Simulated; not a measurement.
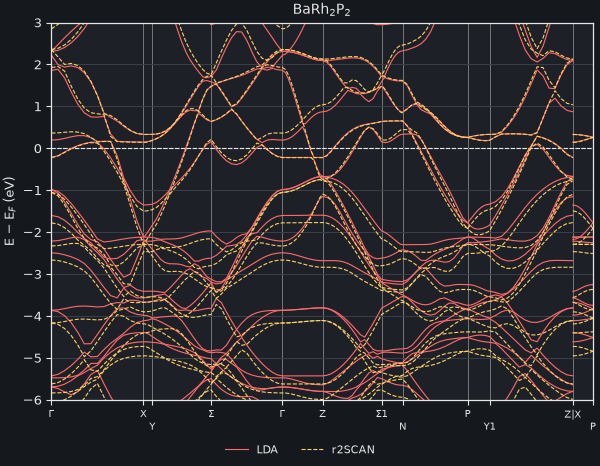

Band structures of BaRh$_{2}$P$_{2}$, space group I4/mmm, 5 atoms in the primitive cell (a = 3.950 Å, c = 12.791 Å (tetragonal axes)), by two methods on the same cell. Each is counted from its own Fermi level.

**What changes from one method to the other?**

Both give a metal. Levels within 1 eV of the Fermi level in either run differ by 0.04 eV on average and by 0.17 eV at most (between Z and Σ1). Filled levels 1 to 5 eV under it lie 0.21 eV deeper on average in r2SCAN than in LDA.

Settings. LDA: built-in PAW, no spin polarisation, no spin-orbit coupling, 9×9×9 k mesh, 420 eV cutoff, Fermi-Dirac smearing of 0.05 eV. r2SCAN: built-in PAW, no spin polarisation, no spin-orbit coupling, 9×9×9 k mesh, 500 eV cutoff, Fermi-Dirac smearing of 0.05 eV.

In reduced coordinates of the cell that was run, X is (−0.5, 0.5, 0), Y is (−0.5, 0.5, −0.048), Σ is (−0.274, 0.274, −0.274), Z is (0.5, 0.5, −0.5), Σ1 is (0.274, 0.726, −0.726), N is (0, 0.5, −0.5), P is (−0.25, 0.75, −0.25) and Y1 is (0.048, 0.952, −0.5). Bands are joined in order of energy. The cell is at −6 GPa in LDA and −1 GPa in r2SCAN. The PAW data sets were made with another functional. The k mesh is thin for a metal, so its Fermi level is uncertain. The cell is a database's computed one.

Wall-clock times with 5 atoms in the input: r2SCAN band structure, 9.7 s on 2 threads of AMD EPYC 9R45 (Zen 5); LDA band structure, 13 s on 2 threads of Intel Xeon Platinum 8488C (Sapphire Rapids). The times give a sense of scale, and aren't a controlled comparison. The hosts were shared, so the times are rough. The program was a development build.
